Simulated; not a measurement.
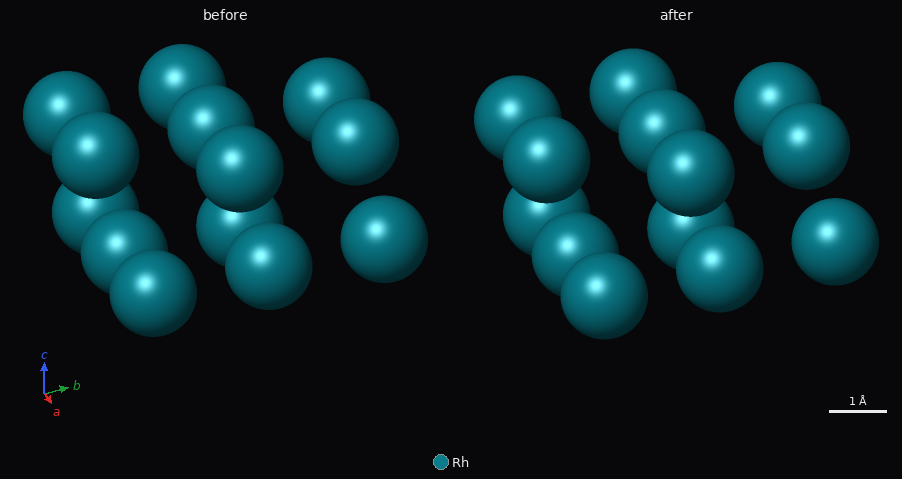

The structure of a slab of composition Rh (cut from the Fm-3m phase) before (left) and after (right) a constrained relaxation, at one scale.

Style: spheres-only. Shown: the atoms within 4.2 Å of the atom that moves most (axes of the 1 × 3 repeat of the cell, outlined in the plane, without the vacuum), slightly off an axis.

Case: flat (1 1 1) slab. 12 atoms are held fixed.

Computed with DFT PBE, scalar-relativistic, plane waves, PAW.

Input
```yaml
crystal:
  lattice:
    - [16.2492207394, 0.0, 0.0]
    - [-1.3541017283, 2.345372992, 0.0]
    - [0.0, 0.0, 20.844955451]
  atoms:
    - { symbol: Rh, position: [0.0, 0.0, 0.0719598564] }
    - { symbol: Rh, position: [0.0555555556, 0.6666666667, 0.1780401436] }
    - { symbol: Rh, position: [0.1111111111, 0.3333333333, 0.2841204309] }
    - { symbol: Rh, position: [0.1666666667, 1.0, 0.0719598564] }
    - { symbol: Rh, position: [0.2222222222, 0.6666666667, 0.1780401436] }
    - { symbol: Rh, position: [0.2777777778, 0.3333333333, 0.2841204309] }
    - { symbol: Rh, position: [0.3333333333, 1.0, 0.0719598564] }
    - { symbol: Rh, position: [0.3888888889, 0.6666666667, 0.1780401436] }
    - { symbol: Rh, position: [0.4444444444, 0.3333333333, 0.2841204309] }
    - { symbol: Rh, position: [0.5, 1.0, 0.0719598564] }
    - { symbol: Rh, position: [0.5555555556, 0.6666666667, 0.1780401436] }
    - { symbol: Rh, position: [0.6111111111, 0.3333333333, 0.2841204309] }
    - { symbol: Rh, position: [0.6666666667, 1.0, 0.0719598564] }
    - { symbol: Rh, position: [0.7222222222, 0.6666666667, 0.1780401436] }
    - { symbol: Rh, position: [0.7777777778, 0.3333333333, 0.2841204309] }
    - { symbol: Rh, position: [0.8333333333, 1.0, 0.0719598564] }
    - { symbol: Rh, position: [0.8888888889, 0.6666666667, 0.1780401436] }
    - { symbol: Rh, position: [0.9444444444, 0.3333333333, 0.2841204309] }
    - { symbol: Rh, position: [0.0, 0.0, 0.3902007182] }
    - { symbol: Rh, position: [0.1666666667, 0.0, 0.3902007182] }
    - { symbol: Rh, position: [0.3333333333, 0.0, 0.3902007182] }
    - { symbol: Rh, position: [0.5, 0.0, 0.3902007182] }
    - { symbol: Rh, position: [0.6666666667, 0.0, 0.3902007182] }
    - { symbol: Rh, position: [0.8333333333, 0.0, 0.3902007182] }
basis:
  ecutwfc: 420
kpoints:
  mp_grid: { grid: [2, 12, 1] }
hamiltonian:
  xc: pbe
scf:
  occupations: { method: gaussian, width: 0.1 }
output:
  forces: true
  eigenvalues: true
  populations: true
relax:
  adjacent_minimum: "off"
  f_tol: 0.02
  max_steps: 45
  constraints: [{ sites: [0, 1, 3, 4, 6, 7, 9, 10, 12, 13, 15, 16] }]
efield:
  axis: 3
  dipole_correction: true
  ramp_width: 0.04
```

Launched with:
```bash
dft run input.yaml --threads 4 --pin off --max-ram 11264MiB --backend cpu --events-out ev --progress --plain --runs-dir out
```

What changed between the two?

Answer. The largest moves, 0.081 Å, are those of Rh19, Rh20, Rh21, Rh22, Rh23 and Rh24. Rh20 goes along the normal (−c). The cell stays as it was. Near-neighbour distances that change, for instance: Rh18–Rh19 2.708 → 2.680 Å. After 2 accepted moves (3 points after the start) the energy has fallen by 78.3 meV per cell of the calculation. The largest force component left free by the constraints goes from 0.29 to 0.014 eV/Å. 1 step only repeated the SCF at the same geometry. The run took 90 s on 4 threads of AMD EPYC 9R45 96-Core Processor (Zen 5), on a shared host, peak memory 4.2 GiB.
